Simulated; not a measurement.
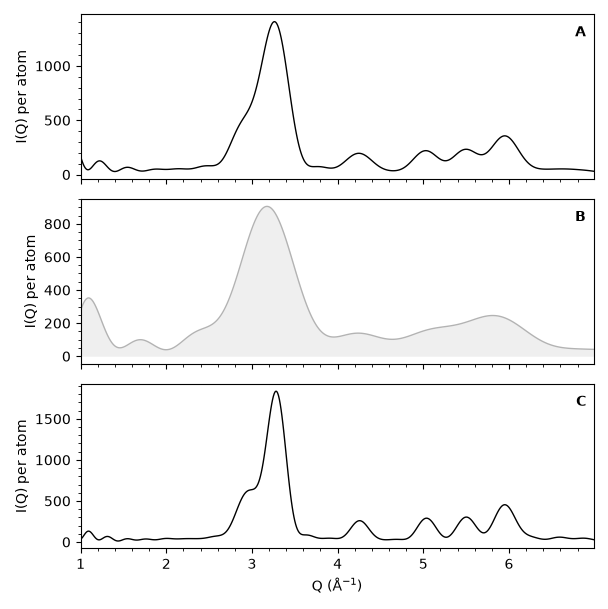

X-ray scattering of spheres cut from the crystal structure of Co (P6_3/mmc, a = 2.493 Å, b = 2.493 Å, c = 4.032 Å, α = 90.00°, β = 90.00°, γ = 120.00°), calculated atom by atom with the Debye equation (B = 0.5 Å², no relaxation of the surface). Structure used: coordinates from a relaxation with DFT PBE, scalar-relativistic, plane waves, PAW.

The spheres are 10, 20 and 28 Å across. Which curve is which?

Answer. curve A: 20 Å (389 atoms); curve B: 10 Å (57 atoms); curve C: 28 Å (1099 atoms). Peak widths go roughly as 2π/D, so the largest sphere has the sharpest peaks.

Index the main peaks of the largest sphere.

Answer. Q ≈ 3.28 Å⁻¹: 101; Q ≈ 4.26 Å⁻¹: 102; Q ≈ 5.04 Å⁻¹: 110; Q ≈ 5.50 Å⁻¹: 103; Q ≈ 5.95 Å⁻¹: 112 + 201.

Time and hardware: the PBE cell relaxation behind this (2 atoms in its input) took 2.3 min on one thread (processor not recorded). The program was a development build.
